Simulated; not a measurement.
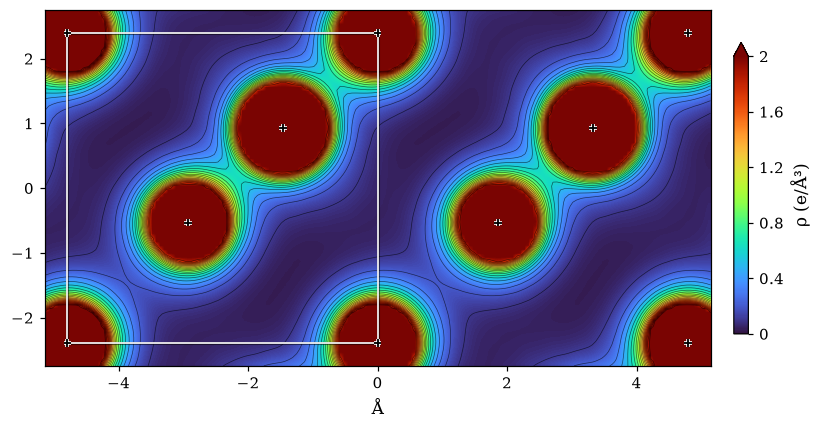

The valence charge density (pseudo) on a plane through atoms (crosses mark nuclei in the plane).

Method: DFT, PAW plane waves, r2SCAN.

Candidates:
A. SbPt, a = 4.12 Å, b = 4.12 Å, c = 5.47 Å, α = 90.00°, β = 90.00°, γ = 120.00°. Space group P6₃/mmc; computed pressure about 6 GPa in this cell.
B. YSi$_{2}$, a = 3.71 Å, b = 3.72 Å, c = 4.00 Å, α = 89.50°, β = 89.46°, γ = 60.70°. Space group P1; built by placing these elements on a known structure type; not relaxed (largest force 1.1 eV/Å); computed pressure about 28 GPa in this cell; computed without spin polarisation.
C. SnO$_{2}$, a = 4.79 Å, b = 4.79 Å, c = 3.22 Å, α = 90.00°, β = 90.00°, γ = 90.00°. Space group P4₂/mnm; computed pressure about −4 GPa in this cell.

Which candidate gave the map?

Candidate C: SnO$_{2}$ on the (001) plane of the conventional cell, which holds O and Sn. Sn–O (2.07 Å): ρ is about 0.63 e/Å³ halfway.

Time and hardware: 3 timed runs behind this (inputs of 3 to 6 atoms) took 32 to 86 s of wall time each, on one thread of Intel Xeon 6975P-C (Granite Rapids), where recorded. Some hosts were shared, and the program was a development build.
